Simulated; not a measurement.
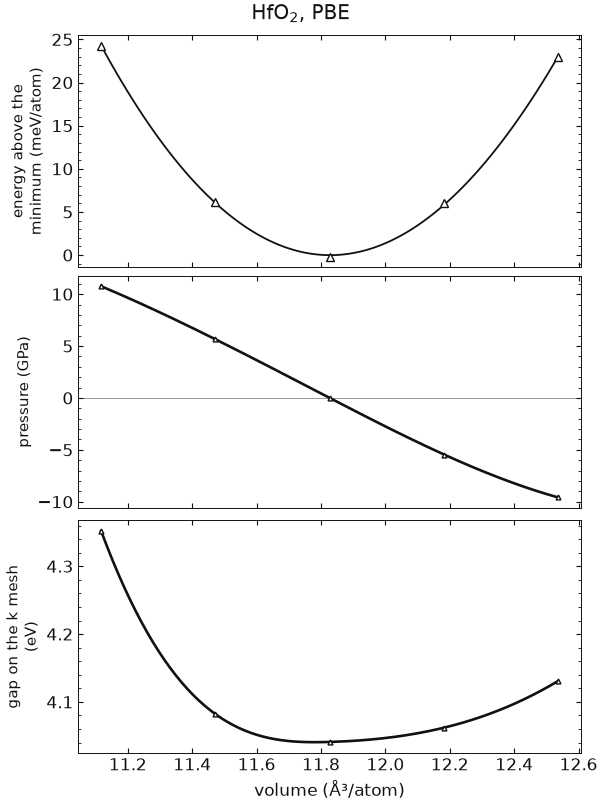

**Figure.** Energy above the minimum, pressure and gap on the k mesh against volume for HfO₂, space group P2_1/c (No. 14).

A third-order Birch–Murnaghan fit gives V0 = 11.83 Å³/atom, B0 = 179 GPa. The energy above the minimum is 24.2 meV/atom at volume 11.117 Å³/atom and 23.0 meV/atom at 12.537 Å³/atom; the lowest computed point is at volume 11.827 Å³/atom (−0.2 meV/atom). The pressure falls from 10.76 GPa at volume 11.117 Å³/atom to −9.59 GPa at 12.537 Å³/atom, and changes sign near 11.83 Å³/atom. The gap on the k mesh stays open and runs from 4.352 eV at volume 11.117 Å³/atom to 4.131 eV at 12.537 Å³/atom, with its least value, 4.041 eV, at 11.827 Å³/atom.

Calculation: third-order Birch-Murnaghan fit to density functional energies at scaled volumes of the given relaxed cell, shape and atoms relaxed at each volume (as far as symmetry leaves them free); energies count from the fitted minimum; plane waves with PAW datasets, Γ-centred k mesh. Level: PBE, no spin polarisation.

wave cutoff 420 eV; k mesh 6×6×6; occupations Gaussian; smearing width 0.02 eV.

Cell as given: a = 5.161 Å, b = 5.212 Å, c = 5.352 Å, α = 90.00°, β = 99.65°, γ = 90.00°; 12 atoms.

Note: pressure derivative unusual.

One of the inputs:
```
crystal:
  lattice:
    - [5.118, 0.0, 0.0]
    - [0.0, 5.1857, 0.0]
    - [-0.8586630598, 0.0, 5.2138671406]
  atoms:
    - { symbol: Hf, position: [0.2755, 0.0397, 0.208] }
    - { symbol: Hf, position: [0.7245, 0.5397, 0.292] }
    - { symbol: Hf, position: [0.7245, 0.9603, 0.792] }
    - { symbol: Hf, position: [0.2755, 0.4603, 0.708] }
    - { symbol: O, position: [0.4487, 0.7581, 0.4801] }
    - { symbol: O, position: [0.5513, 0.2581, 0.0199] }
    - { symbol: O, position: [0.5513, 0.2419, 0.5199] }
    - { symbol: O, position: [0.4487, 0.7419, 0.9801] }
    - { symbol: O, position: [0.0742, 0.3316, 0.3467] }
    - { symbol: O, position: [0.9258, 0.8316, 0.1533] }
    - { symbol: O, position: [0.9258, 0.6684, 0.6533] }
    - { symbol: O, position: [0.0742, 0.1684, 0.8467] }
basis:
  ecutwfc: 420
kpoints:
  mp_grid: { grid: [6, 6, 6] }
hamiltonian:
  xc: pbe
scf:
  occupations: { method: gaussian, width: 0.02 }
output:
  forces: true
  stress: true
  eigenvalues: true
relax:
  adjacent_minimum: "off"
  f_tol: 0.005
  max_steps: 80
  cell: { stress_tol: 0.05 }
```

Run as:
```bash
dft run input.yaml --threads 4 --pin off --max-ram 10240MiB --backend cpu --events-out ev --progress --plain --runs-dir out
```

One of the runs behind this, the PBE fixed-volume relaxation (12 atoms in its input), took 1.8 min (wall time) on 4 threads of virtual AMD Turin (Zen 5), with a peak memory of 1.2 GiB. The host was shared, so the time is rough. The program was a development build.
